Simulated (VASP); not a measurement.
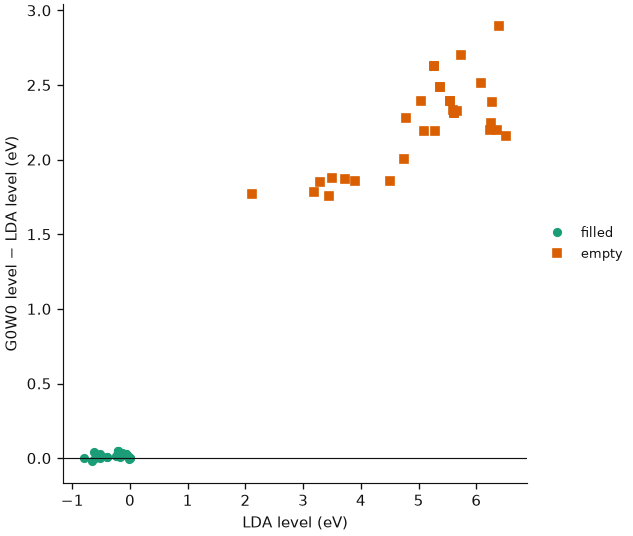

Change of each level from LDA to G0W0 against its LDA energy, both sets counted from their own valence top. Levels over 8 eV under the top or 5 eV above the conduction bottom aren't drawn.

System: antifluorite-type K2S, space group Fm-3m (No. 225), 3 atoms in the primitive cell; cubic a = 7.414 Å. Starting point: LDA, VASP PAW LDA potentials, release 64 (K_sv_GW, S_GW), no spin polarisation, no spin-orbit coupling, 4×4×4 k mesh, 500 eV cutoff, Gaussian smearing of 0.01 eV (VASP). Many-body step: G0W0 with GW iterations 1, cutoff of the response function 120 eV, frequency points 50 and empty bands 304.

By how much does the gap open?

Over the k points that were corrected, the smallest gap goes from 2.11 eV in LDA (X to Γ) to 3.88 eV in G0W0 (X to Γ), a change of +1.77 eV (+84 %).

Is the correction a rigid shift of the empty levels?

Counted from the valence top, the lowest empty level moves by +1.77 eV at Γ, +1.85 eV at X and +1.88 eV at W; over the 8 points that were corrected the shifts run from +1.76 to +1.88 eV: a spread of 0.12 eV on a mean of 1.83 eV, so one scissor shift describes this level well.

What are the quasiparticle weights at the band edges?

The quasiparticle weight (renormalisation factor) lies between 0.72 and 0.81 for the top filled and first empty levels.

| k point | LDA direct gap (eV) | G0W0 direct gap (eV) |
| --- | --- | --- |
| Γ | 2.31 | 4.03 |
| X | 3.29 | 5.14 |
| W | 3.52 | 5.40 |

Bands, screening cutoff and mesh are small and nothing is extrapolated, so the quasiparticle values aren't converged. The cell is a database's computed one.

Cost: the VASP run behind this (3 atoms in its input) took 5.4 min on 4 MPI ranks of Intel Xeon Platinum 8488C (Sapphire Rapids). Launch command: `mpirun -np 4 vasp_std > vasp.out`. The host was shared with other jobs, which can slow a run.
